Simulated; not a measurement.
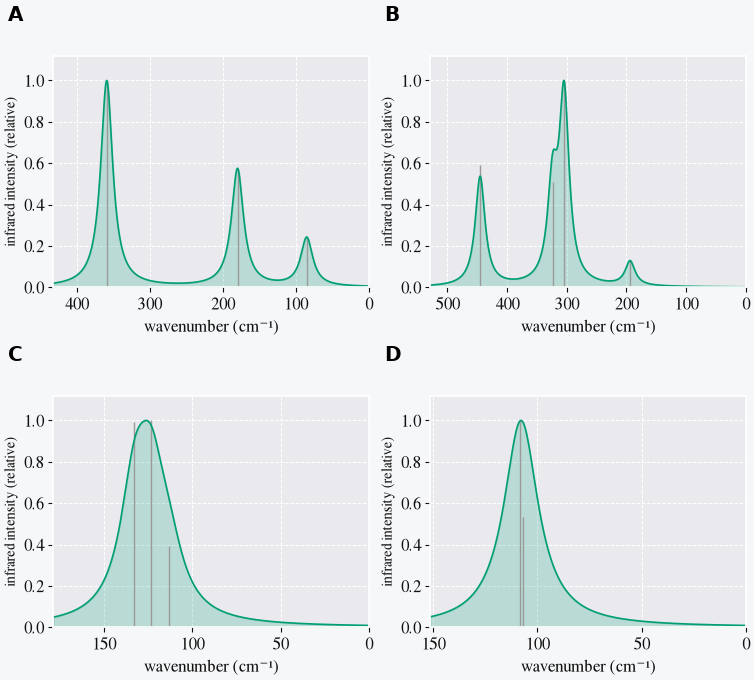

Each panel shows the infrared spectrum of the zone-centre phonons for one of these solids: AgI, P6_3mc (No. 186), 33.6 Å³/atom; CsCaF₃, Pm-3m (No. 221), 18.2 Å³/atom; LaBr₃, P6_3/m (No. 176), 30.2 Å³/atom; SiRu, P2_13 (No. 198), 12.9 Å³/atom.

How it was computed, with an electronic-structure code: perturbation theory at the zone centre of a relaxed insulator, optical modes (intensities summed over a level), dielectric tensors and Born charges, a negative frequency is imaginary, spin-unpolarised plane waves. Level: PBEsol.

> Which panel belongs to which solid?

A is CsCaF₃ (strongest line at 358.7, highest clear line at 358.7 cm⁻¹); B is SiRu (strongest line at 304.5, highest clear line at 445.3 cm⁻¹); C is LaBr₃ (strongest line at 123.1, highest clear line at 132.7 cm⁻¹); D is AgI (strongest line at 108.4, highest clear line at 108.4 cm⁻¹).

For AgI, limits of the calculation: response not fully shown to be converged on the k mesh.

For SiRu, limits of the calculation: response not fully shown to be converged on the k mesh.

Run times: 4 timed runs behind this (PBEsol phonon) took 47 s to 8.9 min of wall time each, on 2 threads of AMD EPYC 7R13 (Zen 3). Launch command: `dft run input.yaml --threads 2 --pin off --max-ram 29491MiB --backend cpu --events-out ev --progress --plain --runs-dir out`. The hosts were shared with other jobs. The program was a development build.
